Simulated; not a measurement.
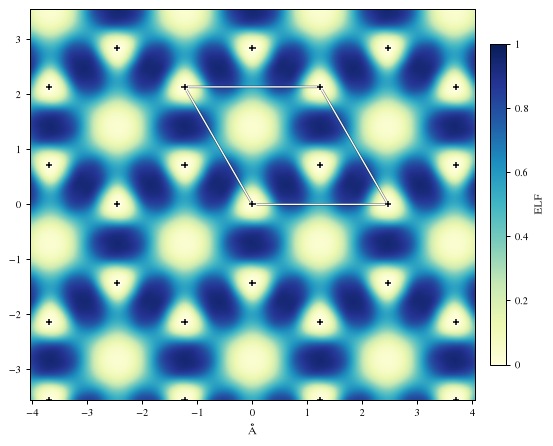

The electron localisation function on a plane through atoms (crosses mark nuclei in the plane).

Theory: DFT PBE+D3(BJ), scalar-relativistic, plane waves, PAW.

Candidates:
A. NaC$_{24}$ (slab), a = 4.93 Å, b = 4.93 Å, c = 25.74 Å, α = 90.00°, β = 90.00°, γ = 120.00°. Computed without spin polarisation.
B. C, a = 2.46 Å, b = 2.46 Å, c = 6.74 Å, α = 90.00°, β = 90.00°, γ = 120.00°. Space group P6₃/mmc.

### Which system is this?

Candidate B: C on the (001) plane of the conventional cell, which holds C. C–C (1.42 Å): the ELF peaks at about 0.95 between the atoms.

Timing: of two timed runs behind this (inputs of 4 to 25 atoms), the shorter took 53 s of wall time and the longer 4.6 min, on 1 to 4 threads of Arm Neoverse V2. The hosts were shared, and the program was a development build.
